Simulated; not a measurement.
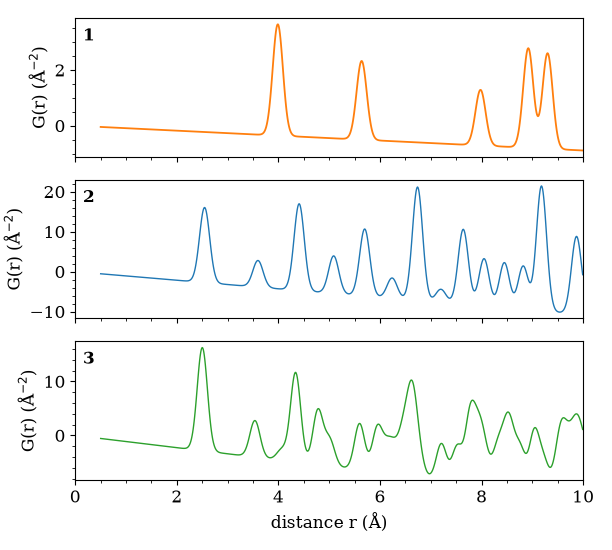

Simulated X-ray pair distribution function, G(r) = R(r)/r − 4πρ₀r, summed over the atomic distances of the structure with each pair weighted by the product of the atomic numbers (X-ray weights at Q = 0); every distance is a Gaussian of σ = 0.10 Å. No termination ripples are included.

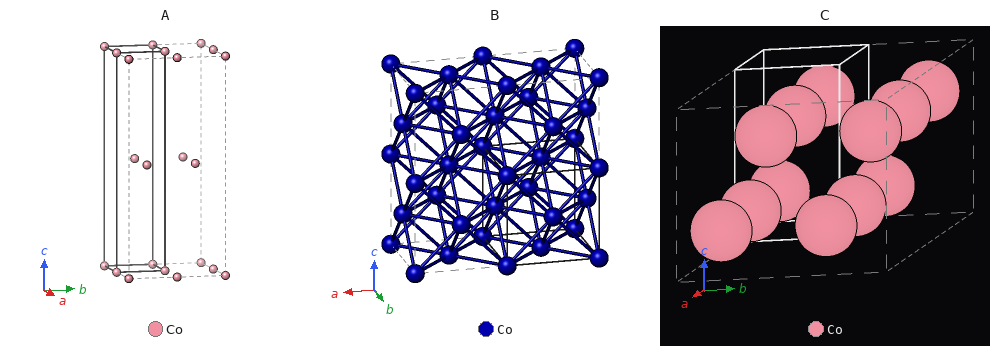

Candidate structures:

A. Co, a = 3.991 Å, b = 3.991 Å, c = 17.714 Å, α = 90.00°, β = 90.00°, γ = 90.00°, I4/mmm

B. Co, a = 3.602 Å, b = 3.602 Å, c = 3.602 Å, α = 90.00°, β = 90.00°, γ = 90.00°, Fm-3m

C. Co, a = 2.507 Å, b = 2.507 Å, c = 4.070 Å, α = 90.00°, β = 90.00°, γ = 120.00°, P6_3/mmc

All cells are input geometries of electronic-structure calculations (not necessarily at equilibrium).

Question: Match each curve to its structure.

Answer: curve 1 is A (Co, first clear peaks at 3.99 Å (Co–Co) and 5.64 Å (Co–Co)); curve 2 is B (Co, first clear peaks at 2.55 Å (Co–Co) and 3.60 Å (Co–Co)); curve 3 is C (Co, first clear peaks at 2.50 Å (Co–Co) and 3.54 Å (Co–Co)).

Timing: 3 timed runs behind this took 0.85 to 39 s of wall time each, on 2 to 4 threads of Arm Neoverse V1 or Arm Neoverse V2. The hosts were shared with other jobs. The program was a development build.
